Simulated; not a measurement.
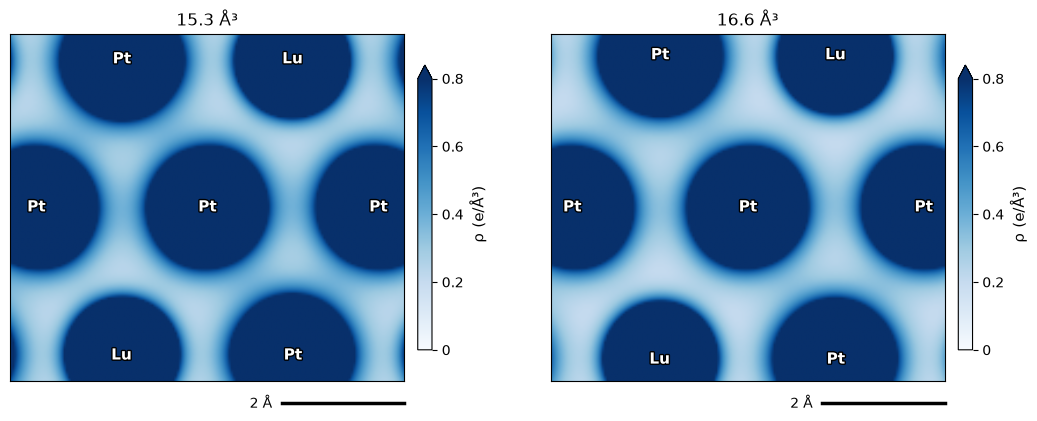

LuPt$_{3}$. The valence electron density of cells scaled evenly to different volumes (given per atom above each panel), on the (111) plane of each (indices in the axes of the cell below), at one length scale and on one colour scale.

Method: Kohn-Sham DFT of a periodic cell, PBE, built-in PAW.

In a PAW calculation such maps are meaningful between the atoms, not at the nuclei.

The largest cell:

```
CELL_PARAMETERS angstrom
4.05367 0.00000 0.00000
0.00000 4.05367 0.00000
0.00000 0.00000 4.05367
ATOMIC_POSITIONS crystal
Pt 0.50000 0.50000 0.00000
Pt 0.50000 0.00000 0.50000
Pt 0.00000 0.50000 0.50000
Lu 0.00000 0.00000 0.00000
```

| volume (Å³/atom) | Lu–Pt contact in the plane (Å) | ρ at its midpoint (e/Å³) | pressure (GPa) | 
| --- | --- | --- | --- |
| 15.35 | 2.789 | 0.313 | 24.6 | 
| 16.00 | 2.828 | ? | ? | 
| 16.65 | 2.866 | 0.273 | 4.3 | 

What values belong in the row with question marks?

Answer. Over the known rows ln ρ falls by 1.78 per Å of Lu–Pt distance (the line through the two), which gives 0.292 e/Å³ at 2.828 Å; the calculation gives 0.292 e/Å³. For the pressure, a straight line in volume between the neighbouring rows gives 14.4 GPa; the calculation gives 13.2, lower because pressure rises ever faster on compression.

Run times: 3 timed runs behind this (PBE single point; inputs of 4 atoms) needed 2.9 to 3.5 s of wall time each, on 2 threads of Intel Xeon at 2.7 GHz. Launch command: `dft run input.yaml --threads 2 --pin off --max-ram 5120MiB --backend cpu --events-out ev --progress --plain --runs-dir out`. The hosts were shared, and the program was a development build.
